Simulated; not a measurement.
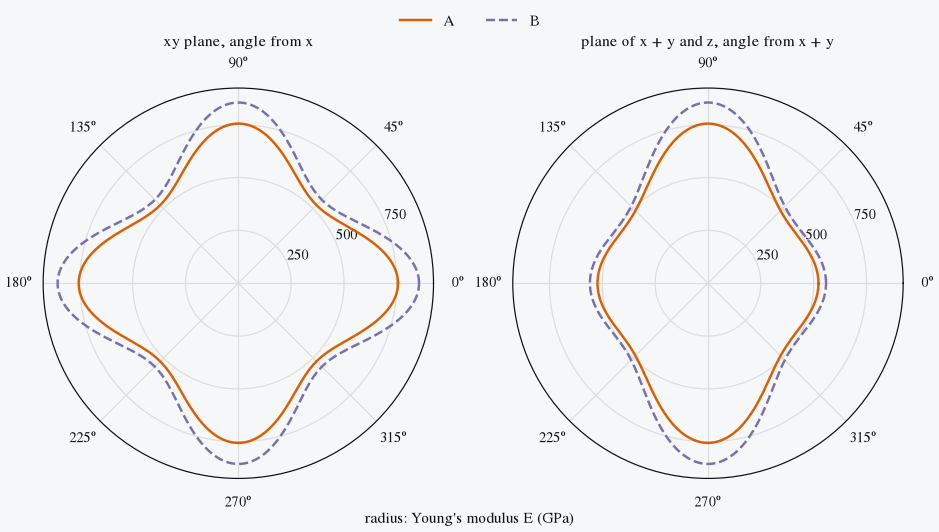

The figure compares two calculations of the directional Young's modulus. The first is for TaC, space group Fm-3m (No. 225).

The given structure:
```xyz
2
Lattice="0.0000 2.2011 2.2011 2.2011 0.0000 2.2011 2.2011 2.2011 0.0000" Properties=species:S:1:pos:R:3 pbc="T T T"
Ta    0.0000    0.0000    0.0000
C     2.2011    2.2011    2.2011
```

How it was computed, with an electronic-structure code: elastic stress-strain coefficients at zero temperature from small strains of the given cell, Voigt order xx yy zz yz xz xy, Cartesian axes of the cell vectors; plane waves with PAW datasets, Γ-centred k mesh. Level: PBE, no spin polarisation.

| setting | value |
| --- | --- |
| wave cutoff | 420 eV |
| k mesh | 16×16×16 |
| occupations | Fermi–Dirac |
| smearing width | 0.15 eV |
| ions | relaxed |
| strain amplitude | 0.005 |

In the second, the cell is expanded by 3.0 % in volume, to 10.98 Å³/atom.

Q: Which of A and B is the second calculation, and what did the change do?

A: A. The bulk modulus falls from 396.8 to 352.4 GPa (−11 %), the shear modulus falls from 253.4 to 234.5 GPa (−7.5 %), the least Young's modulus over all directions falls from 500.7 to 474.1 GPa (−5.3 %) and the largest falls from 854.9 to 755.3 GPa (−12 %). The shift of the bulk modulus amounts to a pressure derivative K′ = −d ln K/d ln V of 4.04.

For both, limits of the calculation: metal sensitive to the k mesh.

Time and hardware: of two timed runs behind this (PBE elastic-constant; inputs of 2 atoms), the shorter took 46 s of wall time and the longer 49 s, on one thread of Intel Xeon Platinum 8488C (Sapphire Rapids). Launch command: `dft run input.yaml --threads 1 --pin off --max-ram 3072MiB --backend cpu --events-out ev --progress --plain --runs-dir out`. The hosts were shared with other jobs. The program was a development build.
